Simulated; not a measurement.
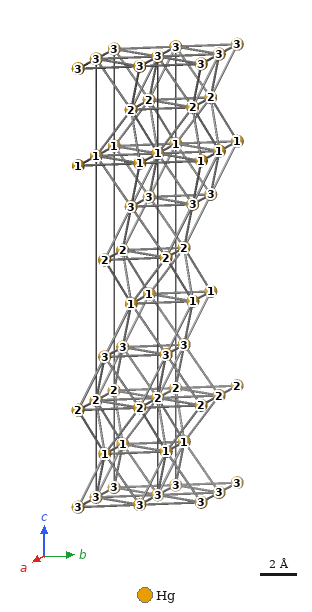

The starting point is a symmetric starting cell of Hg. Style: ball-and-stick. Shown: the conventional cell (3 times the calculation's cell), repeated 2 × 2 × 1 with one cell outlined, slightly off an axis. Lengths and directions refer to the drawn axes.

The calculation used DFT PBEsol, scalar-relativistic, plane waves, PAW. (plane-wave cutoff 420 eV; k-point mesh 12 × 12 × 4; occupations gaussian; smearing width 0.05 eV; no spin polarisation)

The variant: The cell is strained by +5.7 % roughly along [3 −3 1], +3.5 % along [1 1 0], +1.7 % roughly along [3 −3 −1] (volume +11.3 %) and atoms are displaced by 0.32 Å relative to the cell: Hg1 0.32 Å along −c. No relaxation follows. The starting cell wasn't computed here and needn't be at equilibrium, so the pressure needn't be due to the change alone.

Predict the response.

Answer. Among the bonded contacts that change: Hg–Hg 3.461 → 4.082 to 4.174 Å, Hg–Hg 3.521 → 3.333 to 3.434 Å, Hg–Hg 3.607 → 3.734 to 3.740 Å. The space group stays C2/m (No. 12). The pressure is −2.3 GPa (not all of it need come from the change, since the unchanged cell can be under pressure at this level too). The principal stresses (compression positive) are −2.1 GPa along [2 −2 −1] and −2.4 GPa across it. The largest forces, 0.016 eV/Å, act on Hg1 and Hg2.

Drawn alike, the variant:

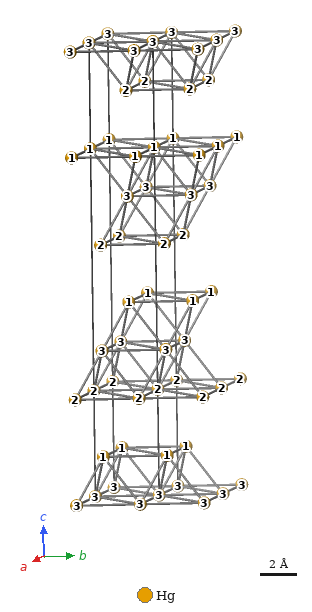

Cost: the PBEsol single point behind this (3 atoms in its input) needed 24 s on one thread (processor not recorded). Command: `dft run input.yaml --threads 1 --pin off --max-ram 1331MiB --backend cpu --events-out ev --progress --plain --runs-dir out`. The program was a development build.
